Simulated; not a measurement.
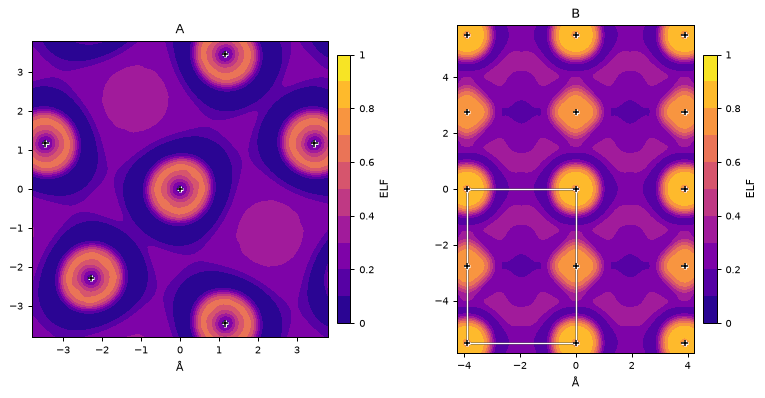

The electron localisation function of 2 systems, each on a plane through atoms (crosses mark nuclei in the plane).

Level of theory: DFT PBEsol, scalar-relativistic, plane waves, PAW.

System 1: Na2Au, the (001) plane of the conventional cell. Space group I4/mcm; changed on purpose from its base cell (volume × 0.88, shape and atoms relaxed); computed pressure about 4 GPa in this cell.

```xyz
12
Lattice="6.9035 0.0000 0.0000 0.0000 6.9035 0.0000 0.0000 0.0000 5.4434" Properties=species:S:1:pos:R:3 pbc="T T T"
Na    1.1432    4.5950    0.0000
Na    4.5950    1.1432    2.7217
Na    2.3085    1.1432    0.0000
Na    5.7603    4.5950    2.7217
Na    5.7603    2.3085    0.0000
Na    2.3085    5.7603    2.7217
Na    1.1432    2.3085    2.7217
Na    4.5950    5.7603    0.0000
Au    0.0000    0.0000    1.3608
Au    3.4518    3.4518    4.0825
Au    0.0000    0.0000    4.0825
Au    3.4518    3.4518    1.3608
```

System 2: HfRh3, the (101) plane of the conventional cell. Space group Pm-3m; computed without spin polarisation.

```
Hf Rh
1.0
     3.89465    0.00000    0.00000
     0.00000    3.89465    0.00000
     0.00000    0.00000    3.89465
Hf Rh
1 3
Direct
  0.00000 0.00000 0.00000
  0.00000 0.50000 0.50000
  0.50000 0.00000 0.50000
  0.50000 0.50000 0.00000
```

### Which map belongs to which system?

Panel A is system 1, Na2Au: the plane holds Na. Panel B is system 2, HfRh3: the plane holds Hf and Rh. Hf–Rh (2.75 Å): the ELF is about 0.25 at the midpoint (no localised pair shows between them).

Wall-clock times: PBEsol single point (4 atoms), 52 s on one thread of Arm Neoverse V2; PBEsol fixed-volume relaxation (6 atoms), 69 s on one thread of Arm Neoverse V1. Launch command: `dft run input.yaml --threads 1 --pin off --max-ram 2560MiB --backend cpu --events-out ev --progress --plain --runs-dir out`. The times give a sense of scale, and aren't a controlled comparison. The hosts were shared with other jobs. The program was a development build.
